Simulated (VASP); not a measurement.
MgS: geometry relaxation

- system: MgS (Fm-3m, 2 atoms in the cell)
- method: Kohn-Sham DFT of a periodic cell, PBE with rVV10, VASP PAW PBE potentials, recommended, no spin polarisation (VASP 6.6.1)

The structure derives from an entry of the Crystallography Open Database. It belongs to a series of runs on one base structure; here: dispersion = rVV10.

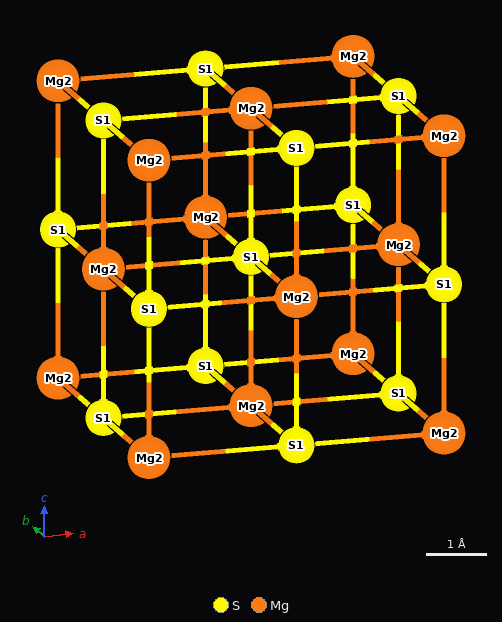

Figure 1. The input geometry (ball-and-stick view of the cell 4 times as large as that of the calculation, set on its symmetry axes, seen slightly off an axis; atoms are numbered from 1 in the order of the input). Near neighbours in the crystal (not all of them lie inside the picture): S has 6 Mg at 2.60 Å; Mg has 6 S at 2.60 Å.

### Results in brief

| quantity | value |
| --- | --- |
| outcome | converged |
| space group (tolerance 0.01 Å) | Fm-3m (225) |
| electrons treated | 8 |
| free energy | −8.2068 eV |
| Fermi energy | 4.736 eV |
| gap on the k-point mesh | 2.87 eV |
| pressure | −0.03 GPa |
| final volume | 35.29 Å³ |
| largest force (length of the vector) at the end | under 0.001 eV/Å |
| final cell | a = 3.682 Å, b = 3.682 Å, c = 3.682 Å, α = 60.00°, β = 60.00°, γ = 60.00° |
| hardware | 1 thread of Intel Xeon (Granite Rapids), 360 GiB of memory available, shared host |
| wall time | 68 s |
| peak memory | 0.26 GiB |

### INCAR
```
SYSTEM = MgS
  ALGO = Normal
  BPARAM = 10.0
  CPARAM = 0.0093
  EDIFF = 1E-6
  EDIFFG = -0.01
  ENCUT = 600
  GGA = PE
  IBRION = 2
  ISIF = 3
  ISMEAR = -1
  IVDW_NL = 2
  LASPH = .True.
  LCHARG = .False.
  LREAL = .False.
  LUSE_VDW = .True.
  LWAVE = .False.
  NELM = 100
  NSW = 40
  PREC = Accurate
  SIGMA = 0.05
```

### KPOINTS
```
k-points
0
Gamma
  9 9 9
  0 0 0
```

### POSCAR
```
MgS
1.0
    0.0000000000      2.6016500000      2.6016500000
    2.6016500000      0.0000000000      2.6016500000
    2.6016500000      2.6016500000      0.0000000000
S Mg
1 1
Direct
    0.5000000000      0.5000000000      0.5000000000
    0.0000000000      0.0000000000      0.0000000000
```

Command:
```bash
cat potpaw_PBE.64/S/POTCAR potpaw_PBE.64/Mg/POTCAR > POTCAR
mpirun -np 1 vasp_std > vasp.out
```

### OSZICAR
```
N       E                     dE             d eps       ncg     rms          rms(c)
DAV:   1     0.259418258787E+02    0.25942E+02   -0.40947E+03   592   0.925E+02
DAV:   2    -0.732676158145E+01   -0.33269E+02   -0.31530E+02   760   0.111E+02
DAV:   3    -0.859409434870E+01   -0.12673E+01   -0.12673E+01   672   0.289E+01
DAV:   4    -0.859957177615E+01   -0.54774E-02   -0.54774E-02   920   0.211E+00
DAV:   5    -0.859957770900E+01   -0.59329E-05   -0.59327E-05   720   0.639E-02    0.440E+00
DAV:   6    -0.824875225518E+01    0.35083E+00   -0.90128E-01   584   0.469E+00    0.344E+00
DAV:   7    -0.820781611945E+01    0.40936E-01   -0.22700E-01   736   0.252E+00    0.225E+00
DAV:   8    -0.820694272241E+01    0.87340E-03   -0.11812E-02   648   0.905E-01    0.856E-01
DAV:   9    -0.820677754305E+01    0.16518E-03   -0.50142E-04   688   0.182E-01    0.266E-01
DAV:  10    -0.820680211820E+01   -0.24575E-04   -0.10650E-04   824   0.667E-02    0.172E-02
DAV:  11    -0.820680180426E+01    0.31394E-06   -0.10295E-05   696   0.175E-02    0.120E-02
DAV:  12    -0.820680170682E+01    0.97440E-07   -0.20827E-07   328   0.398E-03
   1 F= -.82068017E+01 E0= -.82068017E+01  d E =-.820680E+01
       N       E                     dE             d eps       ncg     rms          rms(c)
DAV:   1    -0.820694549269E+01   -0.14369E-03   -0.25263E-03   632   0.328E-01    0.871E-02
DAV:   2    -0.820683807790E+01    0.10741E-03   -0.31651E-04   600   0.956E-02    0.284E-02
DAV:   3    -0.820682567277E+01    0.12405E-04   -0.66298E-05   656   0.453E-02    0.190E-02
DAV:   4    -0.820682514074E+01    0.53203E-06   -0.44087E-07   336   0.618E-03
   2 F= -.82068251E+01 E0= -.82068251E+01  d E =-.234339E-04
```

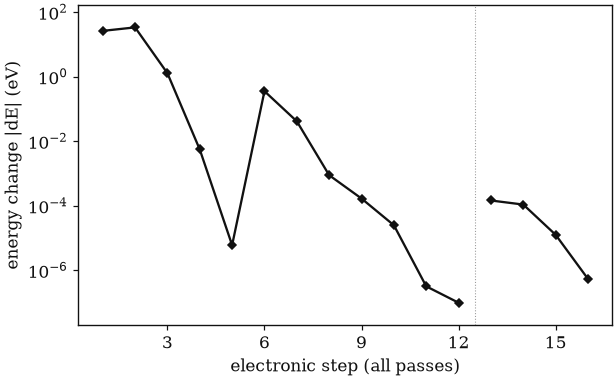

Figure 2. Convergence of the self-consistent field: energy change |dE| against the electronic step. Each stretch between dotted lines is the SCF of one geometry step of a relaxation. The 2 ionic steps take 4 to 12 electronic steps each. The density is held fixed in the first few steps, and dE rises again when its update begins.

### Parts of OUTCAR
```
SYSTEM = MgS
   BPARAM = 10.0
   EDIFF = 1E-6
   EDIFFG = -0.01
   ENCUT = 600
   GGA = PE
   IBRION = 2
   ISIF = 3
   ISMEAR = -1
   IVDW_NL = 2
   LASPH = .True.
   LREAL = .False.
   NELM = 100
   NSW = 40
   PREC = Accurate

 ion  position               nearest neighbor table
   1  0.500  0.500  0.500-   2 2.60   2 2.60   2 2.60   2 2.60   2 2.60   2 2.60
   2  0.000  0.000  0.000-   1 2.60   1 2.60   1 2.60   1 2.60   1 2.60   1 2.60

  LATTYP: Found a face centered cubic cell.
 ALAT       =     5.2033000000

  Lattice vectors:

 A1 = (   0.0000000000,   2.6016500000,   2.6016500000)
 A2 = (   2.6016500000,   0.0000000000,   2.6016500000)
 A3 = (   2.6016500000,   2.6016500000,   0.0000000000)

Analysis of symmetry for initial positions (statically):
=====================================================================
 Subroutine PRICEL returns:
 Original cell was already a primitive cell.

 Routine SETGRP: Setting up the symmetry group for a
 face centered cubic supercell.

 Subroutine GETGRP returns: Found 48 space group operations
 (whereof 48 operations were pure point group operations)
 out of a pool of 48 trial point group operations.

The static configuration has the point symmetry O_h .

Analysis of symmetry for dynamics (positions and initial velocities):
=====================================================================
 Subroutine PRICEL returns:
 Original cell was already a primitive cell.

 Routine SETGRP: Setting up the symmetry group for a
 face centered cubic supercell.

 Subroutine GETGRP returns: Found 48 space group operations
 (whereof 48 operations were pure point group operations)
 out of a pool of 48 trial point group operations.

The dynamic configuration has the point symmetry O_h .

 Subroutine INISYM returns: Found 48 space group operations
 (whereof 48 operations are pure point group operations),
 and found     1 'primitive' translations

----------------------------------------------------------------------------------------

                                     Primitive cell

  volume of cell :      35.2190

  direct lattice vectors                    reciprocal lattice vectors
     0.000000000  2.601650000  2.601650000    -0.192185728  0.192185728  0.192185728
     2.601650000  0.000000000  2.601650000     0.192185728 -0.192185728  0.192185728
     2.601650000  2.601650000  0.000000000     0.192185728  0.192185728 -0.192185728

  length of vectors
     3.679288715  3.679288715  3.679288715     0.332875446  0.332875446  0.332875446

  position of ions in fractional coordinates (direct lattice)
     0.500000000  0.500000000  0.500000000
     0.000000000  0.000000000  0.000000000

  ion indices of the primitive-cell ions
   primitive index   ion index
                 1           1
                 2           2

----------------------------------------------------------------------------------------

 KPOINTS: k-points

Automatic generation of k-mesh.
 Grid dimensions read from file:
 generate k-points for:    9    9    9

 Generating k-lattice:

  Cartesian coordinates                     Fractional coordinates (reciprocal lattice)
    -0.021353970  0.021353970  0.021353970     0.111111111  0.000000000  0.000000000
     0.021353970 -0.021353970  0.021353970     0.000000000  0.111111111  0.000000000
     0.021353970  0.021353970 -0.021353970     0.000000000  0.000000000  0.111111111

  Length of vectors
     0.036986161  0.036986161  0.036986161

  Shift w.r.t. Gamma in fractional coordinates (k-lattice)
     0.000000000  0.000000000  0.000000000

 Subroutine IBZKPT returns following result:
 ===========================================

 Found     35 irreducible k-points:

 Following reciprocal coordinates:
            Coordinates               Weight
  0.000000  0.000000  0.000000      1.000000
  0.111111  0.000000  0.000000      8.000000
  0.222222  0.000000  0.000000      8.000000
  0.333333  0.000000  0.000000      8.000000
  0.444444  0.000000  0.000000      8.000000
  0.111111  0.111111  0.000000      6.000000
  0.222222  0.111111  0.000000     24.000000
  0.333333  0.111111  0.000000     24.000000
  0.444444  0.111111  0.000000     24.000000
 -0.444444  0.111111  0.000000     24.000000
 -0.333333  0.111111  0.000000     24.000000
 -0.222222  0.111111  0.000000     24.000000
 -0.111111  0.111111  0.000000     12.000000
  0.222222  0.222222  0.000000      6.000000
  0.333333  0.222222  0.000000     24.000000
  0.444444  0.222222  0.000000     24.000000
 -0.444444  0.222222  0.000000     24.000000
 -0.333333  0.222222  0.000000     24.000000
 -0.222222  0.222222  0.000000     12.000000
  0.333333  0.333333  0.000000      6.000000
  0.444444  0.333333  0.000000     24.000000
 -0.444444  0.333333  0.000000     24.000000
 -0.333333  0.333333  0.000000     12.000000
  0.444444  0.444444  0.000000      6.000000
 [... further k-points ...]
   k-points           NKPTS =     35   k-points in BZ     NKDIM =     35   number of bands    NBANDS=      8
   number of dos      NEDOS =    301   number of ions     NIONS =      2
   total plane-waves  NPLWV =  27000
   dimension x,y,z NGX =    30 NGY =   30 NGZ =   30
   dimension x,y,z NGXF=    60 NGYF=   60 NGZF=   60
   ions per type =               1   1
   NGX,Y,Z   is equivalent  to a cutoff of  13.56, 13.56, 13.56 a.u.
   NGXF,Y,Z  is equivalent  to a cutoff of  27.11, 27.11, 27.11 a.u.
 SYSTEM =  MgS
   PREC   = accura    normal or accurate (medium, high low for compatibility)
   ISTART =      0    job   : 0-new  1-cont  2-samecut
   ICHARG =      2    charge: 1-file 2-atom 10-const
   ISPIN  =      1    spin polarized calculation?
   LNONCOLLINEAR =      F non collinear calculations
   LSORBIT =      F    spin-orbit coupling
   LASPH  =      T    aspherical Exc in radial PAW
   ENCUT  =  600.0 eV  44.10 Ry    6.64 a.u.   7.35  7.35  7.35*2*pi/ulx,y,z
   NELM   =    100;   NELMIN=  2; NELMDL= -5     # of ELM steps
   EDIFF  = 0.1E-05   stopping-criterion for ELM
   LREAL  =      F    real-space projection
   EDIFFG = -.1E-01   stopping-criterion for IOM
   NSW    =     40    number of steps for IOM
   IBRION =      2    ionic relax: 0-MD 1-quasi-New 2-CG
   NFREE  =      1    steps in history (QN), initial steepest desc. (CG)
   ISIF   =      3    stress and relaxation
   ISYM   =      2    0-nonsym 1-usesym 2-fastsym
   POTIM  = 0.5000    time-step for ionic-motion
   TEBEG  =    0.0;   TEEND  =   0.0 temperature during run
   PSTRESS=    0.0 pullay stress
   NELECT =       8.0000    total number of electrons
   NUPDOWN=      -1.0000    fix difference up-down
   EMIN   =  10.00;   EMAX   =-10.00  energy-range for DOS
   EFERMI =   0.00;   METHOD = LEGACY
   ISMEAR =    -1;   SIGMA  =   0.05  broadening in eV -4-tet -1-fermi 0-gaus
   EFERMI_NEDOS =   21; number of points for ismear=-14 and -15
   IALGO  =     38    algorithm
   IMIX   =      4    mixing-type and parameters
     AMIX     =   0.40;   BMIX     =  1.00
     AMIX_MAG =   1.60;   BMIX_MAG =  1.00
  volume/ion in A,a.u.               =      17.61       118.83
  Fermi-wavevector in a.u.,A,eV,Ry     =   0.998878  1.887606 13.575323  0.997758
  Thomas-Fermi vector in A             =   2.131131
   LORBIT       =      0    0 simple, 1 ext, 2 COOP (PROOUT), +10 PAW based schemes
   GGA     = PE    functional components
   LHFCALC =     F    Hartree Fock is set to
   AEXX    =    0.0000 exact exchange contribution
   IVDW_NL    =     2    kernel type
   BPARAM     =10.0000
   IVDW    =     0    specifies the selected vdW correction
   LEPSILON=     F    determine dielectric tensor
   LRPA    =     F    only Hartree local field effects (RPA)
 conjugate gradient relaxation of ions
 non-spin polarized calculation
  energy-cutoff  :      600.00
  volume of cell :       35.22
 maximum number of plane-waves:      1211
 NGX is ok and might be reduce to    30
   NGX = 15   NGY = 15   NGZ = 15

--------------------------------------- Ionic step        1  -------------------------------------------

 number of electron       7.9999999 magnetization

 Free energy of the ion-electron system (eV)
  ---------------------------------------------------
  ext. energy  EPLUGINS =         0.00000000
  ---------------------------------------------------
  free energy    TOTEN  =        -8.20680171 eV

  energy without entropy =       -8.20680171  energy(sigma->0) =       -8.20680171

------------------------ aborting loop because EDIFF is reached ----------------------------------------

  FORCE on cell =-STRESS in cart. coord.  units (eV):
  Direction    XX          YY          ZZ          XY          YZ          ZX
  --------------------------------------------------------------------------------------
  -------------------------------------------------------------------------------------
  Total        0.0288121      0.0288121      0.0288121      0.0000000      0.0000000      0.0000000
  in kB        1.3107165      1.3107165      1.3107165      0.0000000      0.0000000      0.0000000
  external PRESSURE =       1.3107165 kB  Pullay stress =       0.0000000 kB

 VOLUME and BASIS-vectors are now :
 -----------------------------------------------------------------------------
  energy-cutoff  :      600.00
  volume of cell :       35.22
      direct lattice vectors                 reciprocal lattice vectors
     0.000000000  2.601650000  2.601650000    -0.192185728  0.192185728  0.192185728
     2.601650000  0.000000000  2.601650000     0.192185728 -0.192185728  0.192185728
     2.601650000  2.601650000  0.000000000     0.192185728  0.192185728 -0.192185728

 POSITION                                       TOTAL-FORCE (eV/Angst)
 -----------------------------------------------------------------------------------
      2.60165      2.60165      2.60165        -0.000000      0.000000      0.000000
      0.00000      0.00000      0.00000         0.000000     -0.000000     -0.000000
 -----------------------------------------------------------------------------------
    total drift:                               -0.000000     -0.000000      0.000000

  FREE ENERGIE OF THE ION-ELECTRON SYSTEM (eV)
  ---------------------------------------------------
  free  energy   TOTEN  =        -8.2068017068 eV

  energy  without entropy=       -8.2068017068  energy(sigma->0) =       -8.20680171

--------------------------------------- Ionic step        2  -------------------------------------------

 number of electron       7.9999999 magnetization

 Free energy of the ion-electron system (eV)
  ---------------------------------------------------
  ext. energy  EPLUGINS =         0.00000000
  ---------------------------------------------------
  free energy    TOTEN  =        -8.20682514 eV

  energy without entropy =       -8.20682514  energy(sigma->0) =       -8.20682514

 E-fermi :   4.7359     XC(G=0):  -9.7213     alpha+bet :-10.6440

 val. band max:        3.7007271406   @ k =   0.0000   0.0000   0.0000
 cond. band min:       6.5696921112   @ k =   0.4444   0.4444   0.0000
 fundamental gap:      2.8689649705
 Fermi energy:         4.7359425617

 k-point     1 :       0.0000    0.0000    0.0000
  band No.  band energies     occupation
      1      -8.9642      2.00000
      2       3.7007      2.00000
      3       3.7007      2.00000
      4       3.7007      2.00000
      5       7.3496      0.00000
      6      11.6215      0.00000
      7      11.6215      0.00000
      8      11.6215      0.00000

 k-point     2 :       0.1111    0.0000    0.0000
  band No.  band energies     occupation
      1      -8.8443      2.00000
      2       2.8298      2.00000
      3       3.6195      2.00000
      4       3.6195      2.00000
      5       8.0362      0.00000
      6      11.3270      0.00000
      7      11.8365      0.00000
      8      11.8365      0.00000

 k-point     3 :       0.2222    0.0000    0.0000
  band No.  band energies     occupation
      1      -8.5116      2.00000
      2       1.2696      2.00000
      3       3.4306      2.00000
      4       3.4306      2.00000
      5       8.6163      0.00000
      6      11.6559      0.00000
      7      11.6559      0.00000
      8      11.6634      0.00000

 k-point     4 :       0.3333    0.0000    0.0000
  band No.  band energies     occupation
      1      -8.0641      2.00000
      2      -0.1499      2.00000
      3       3.2398      2.00000
      4       3.2398      2.00000
      5       8.4297      0.00000
      6      11.0080      0.00000
      7      11.0080      0.00000
      8      12.9993      0.00000

 k-point     5 :       0.4444    0.0000    0.0000
  band No.  band energies     occupation
      1      -7.7115      2.00000
      2      -1.0203      2.00000
      3       3.1262      2.00000
      4       3.1262      2.00000
      5       8.2228      0.00000
      6      10.6251      0.00000
      7      10.6251      0.00000
      8      13.7284      0.00000

 [... the levels of 18 k-points are left out ...]

 k-point    24 :       0.4444    0.4444    0.0000
  band No.  band energies     occupation
      1      -7.3523      2.00000
      2      -0.4084      2.00000
      3       2.0534      2.00000
      4       2.0534      2.00000
      5       6.5697      0.00000
      6       8.1115      0.00000
      7      15.2846      0.00000
      8      16.3907      0.00000

 [... further k-points ...]

------------------------ aborting loop because EDIFF is reached ----------------------------------------

  FORCE on cell =-STRESS in cart. coord.  units (eV):
  Direction    XX          YY          ZZ          XY          YZ          ZX
  --------------------------------------------------------------------------------------
  -------------------------------------------------------------------------------------
  Total       -0.0062290     -0.0062290     -0.0062290      0.0000000      0.0000000      0.0000000
  in kB       -0.2827776     -0.2827776     -0.2827776      0.0000000      0.0000000      0.0000000
  external PRESSURE =      -0.2827776 kB  Pullay stress =       0.0000000 kB

 VOLUME and BASIS-vectors are now :
 -----------------------------------------------------------------------------
  energy-cutoff  :      600.00
  volume of cell :       35.29
      direct lattice vectors                 reciprocal lattice vectors
     0.000000000  2.603458110  2.603458110    -0.192052255  0.192052255  0.192052255
     2.603458110  0.000000000  2.603458110     0.192052255 -0.192052255  0.192052255
     2.603458110  2.603458110  0.000000000     0.192052255  0.192052255 -0.192052255

 POSITION                                       TOTAL-FORCE (eV/Angst)
 -----------------------------------------------------------------------------------
      2.60346      2.60346      2.60346        -0.000000     -0.000000     -0.000000
      0.00000      2.60346      2.60346         0.000000      0.000000      0.000000
 -----------------------------------------------------------------------------------
    total drift:                               -0.000000     -0.000000      0.000000

  FREE ENERGIE OF THE ION-ELECTRON SYSTEM (eV)
  ---------------------------------------------------
  free  energy   TOTEN  =        -8.2068251407 eV

  energy  without entropy=       -8.2068251407  energy(sigma->0) =       -8.20682514

 reached required accuracy - stopping structural energy minimisation
```

### CONTCAR
```
MgS
   1.00000000000000
     0.0000000000000000    2.6034581100299383    2.6034581100299383
     2.6034581100299383    0.0000000000000000    2.6034581100299383
     2.6034581100299383    2.6034581100299383    0.0000000000000000
  S               Mg
     1     1
Direct
     0.5000000000000000    0.5000000000000000    0.5000000000000000
     1.0000000000000000    0.0000000000000000    0.0000000000000000

  0.00000000E+00  0.00000000E+00  0.00000000E+00
  0.00000000E+00  0.00000000E+00  0.00000000E+00
```

### Trajectory as extended XYZ (Å, eV, eV/Å), 2 frames, from step=0 to step=1
```
2
Lattice="0.0000 2.6016 2.6016 2.6016 0.0000 2.6016 2.6016 2.6016 0.0000" Properties=species:S:1:pos:R:3:forces:R:3 step=0 energy=-8.20680
S     2.6016    2.6016    2.6016    0.0000   0.0000   0.0000
Mg    0.0000    0.0000    0.0000    0.0000   0.0000   0.0000
2
Lattice="0.0000 2.6035 2.6035 2.6035 0.0000 2.6035 2.6035 2.6035 0.0000" Properties=species:S:1:pos:R:3:forces:R:3 step=1 energy=-8.20683
S     2.6035    2.6035    2.6035    0.0000   0.0000   0.0000
Mg    0.0000    2.6035    2.6035    0.0000   0.0000   0.0000
```
